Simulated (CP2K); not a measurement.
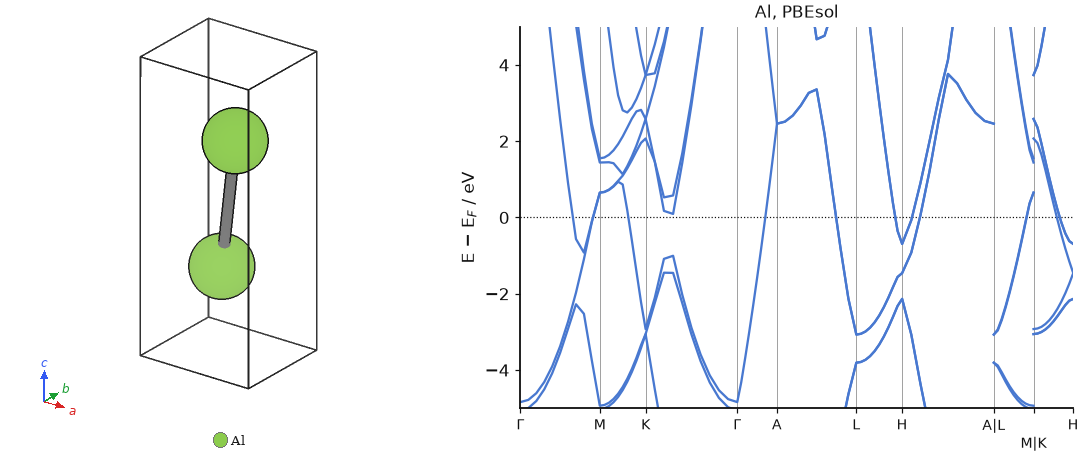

Band structure, beside the structure. Energies are counted from the Fermi level.

The CP2K input:

```
&GLOBAL
  PROJECT al_bands
  RUN_TYPE ENERGY_FORCE
  PRINT_LEVEL LOW
&END GLOBAL
&FORCE_EVAL
  METHOD QS
  STRESS_TENSOR ANALYTICAL
  &DFT
    BASIS_SET_FILE_NAME BASIS_MOLOPT_UZH
    POTENTIAL_FILE_NAME POTENTIAL_UZH
    &MGRID
      CUTOFF 450
      REL_CUTOFF 60
      NGRIDS 5
    &END MGRID
    &QS
      METHOD GPW
      EPS_DEFAULT 1.0E-9
    &END QS
    &KPOINTS
      SCHEME MONKHORST-PACK 11 11 6
      GAMMA_CENTERED T
      SYMMETRY T
      SYMMETRY_BACKEND SPGLIB
    &END KPOINTS
    &SCF
      SCF_GUESS ATOMIC
      EPS_SCF 1.0E-6
      MAX_SCF 100
      ADDED_MOS 10
      CHOLESKY OFF
      EPS_EIGVAL 1.0E-7
      &DIAGONALIZATION ON
        ALGORITHM STANDARD
      &END DIAGONALIZATION
      &MIXING ON
        METHOD BROYDEN_MIXING
        ALPHA 0.4
        BETA 1.5
        NBUFFER 8
      &END MIXING
      &SMEAR ON
        METHOD FERMI_DIRAC
        ELECTRONIC_TEMPERATURE 116.05
      &END SMEAR
    &END SCF
    &XC
      &XC_FUNCTIONAL
        &GGA_X_PBE_SOL
        &END GGA_X_PBE_SOL
        &GGA_C_PBE_SOL
        &END GGA_C_PBE_SOL
      &END XC_FUNCTIONAL
    &END XC
    &PRINT
      &KPOINTS ON
      &END KPOINTS
      &MULLIKEN ON
      &END MULLIKEN
      &MO ON
        ENERGIES T
        OCCUPATION_NUMBERS T
        &EACH
          QS_SCF 0
        &END EACH
        ADD_LAST NUMERIC
      &END MO
      &BAND_STRUCTURE
        FILE_NAME bands.bs
        ADDED_MOS 2
        &KPOINT_SET
          UNITS B_VECTOR
          NPOINTS 10
          SPECIAL_POINT GAMMA 0.00000000 0.00000000 0.00000000
          SPECIAL_POINT M 0.50000000 0.00000000 0.00000000
          SPECIAL_POINT K 0.33333333 0.33333333 0.00000000
          SPECIAL_POINT GAMMA 0.00000000 0.00000000 0.00000000
          SPECIAL_POINT A 0.00000000 0.00000000 0.50000000
          SPECIAL_POINT L 0.50000000 0.00000000 0.50000000
          SPECIAL_POINT H 0.33333333 0.33333333 0.50000000
          SPECIAL_POINT A 0.00000000 0.00000000 0.50000000
        &END KPOINT_SET
        &KPOINT_SET
          UNITS B_VECTOR
          NPOINTS 10
          SPECIAL_POINT L 0.50000000 0.00000000 0.50000000
          SPECIAL_POINT M 0.50000000 0.00000000 0.00000000
        &END KPOINT_SET
        &KPOINT_SET
          UNITS B_VECTOR
          NPOINTS 10
          SPECIAL_POINT K 0.33333333 0.33333333 0.00000000
          SPECIAL_POINT H 0.33333333 0.33333333 0.50000000
        &END KPOINT_SET
      &END BAND_STRUCTURE
    &END PRINT
  &END DFT
  &SUBSYS
    &CELL
      A 2.8124553515 0.0000000000 0.0000000000
      B -1.4062276757 2.4356577814 0.0000000000
      C 0.0000000000 0.0000000000 4.8668500000
      PERIODIC XYZ
    &END CELL
    &COORD
      SCALED
      Al  0.3333333333 0.6666666667 0.2500000000
      Al  0.6666666667 0.3333333333 0.7500000000
    &END COORD
    &KIND Al
      BASIS_SET TZVP-MOLOPT-PBE-GTH-q3
      POTENTIAL GTH-PBE-q3
    &END KIND
    &PRINT
      &ATOMIC_COORDINATES ON
      &END ATOMIC_COORDINATES
      &CELL ON
      &END CELL
    &END PRINT
  &END SUBSYS
  &PRINT
    &FORCES ON
    &END FORCES
    &STRESS_TENSOR ON
    &END STRESS_TENSOR
  &END PRINT
&END FORCE_EVAL
```

System: hcp Al, space group P6_3/mmc, 2 atoms in the cell.

Level of theory: PBEsol, POTENTIAL_UZH Al GTH-PBE-q3; TZVP-MOLOPT-PBE-GTH basis, no spin polarisation, no spin-orbit coupling, 11×11×6 k mesh, Fermi-Dirac smearing of 0.01 eV; code CP2K.

Is there a gap at the Fermi level?

A metal: bands cross the Fermi level along this path.

The potentials were made for another functional. The basis of atomic orbitals isn't converged, which shifts gaps and empty levels. This isn't the form of Al at room conditions, which is fcc. Bands are joined in order of energy, so crossings between the computed points show as kinks or gaps.

Run time: the PBEsol band structure behind this (2 atoms in its input) took 29 s of wall time on one thread of Arm Neoverse V2. Launch command: `OMP_NUM_THREADS=1 cp2k.psmp -i al_bands.inp -o al_bands.out`. The host was shared with other jobs.
